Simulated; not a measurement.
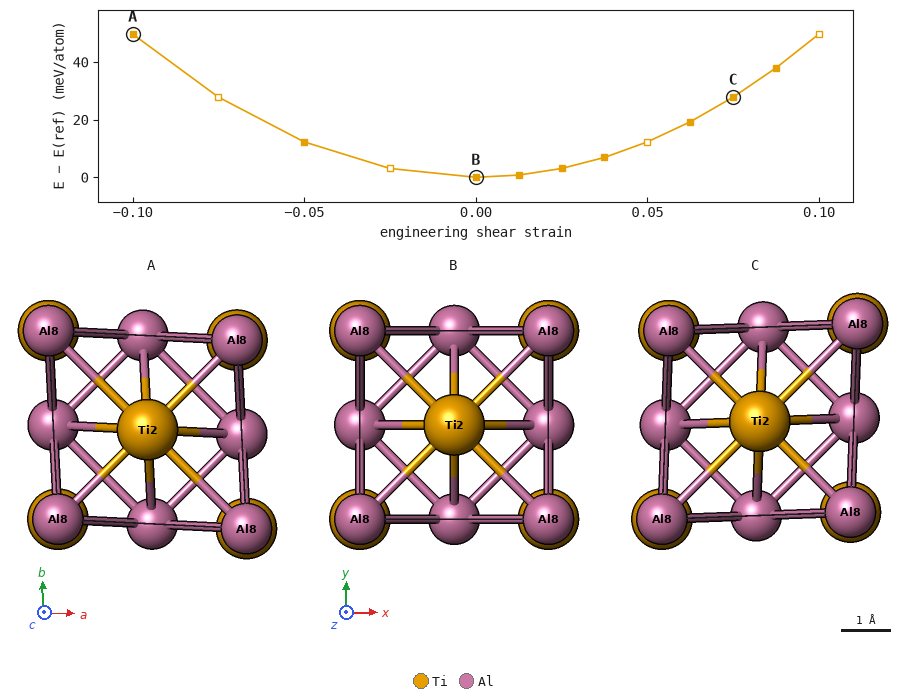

A scan of solid Ti3Al5 (P4/mmm): the cell is strained in shear in the xy plane, with the atoms kept at their fractional coordinates. x, y and z are the Cartesian axes of the input. The lettered frames are marked on the plot. Hollow markers are points alike by symmetry, not computed again. The picture is a ball-and-stick view of the cell of the calculation, seen along the c axis.

The calculation used DFT PBEsol, scalar-relativistic, plane waves, PAW. Settings: plane-wave cutoff 420 eV; k-point mesh 10 × 10 × 6; occupations gaussian; smearing width 0.15 eV; no spin polarisation. Energies (free energies at the smearing named) are counted from the relaxed crystal.

### What does the scan show?

The lowest computed point lies at the strain 0.00 (0.0 meV/atom). The curvature at zero strain, (1/V) d²E/dε², is about 100 GPa; it is C₆₆ with clamped ions. The distortion takes the space group from P4/mmm to Cmmm. At the strain −0.10 the cell of the drawing goes a 3.883 → 3.888 Å, b 3.883 → 3.888 Å, γ 90.0° → 95.7°.

Timing: 9 of the runs behind this (PBEsol single point; inputs of 8 atoms) took 7.4 to 11 s of wall time each (median 8.1 s), on 2 threads of Intel Xeon 6975P-C (Granite Rapids). The hosts were shared, so the times are rough. The program was a development build.
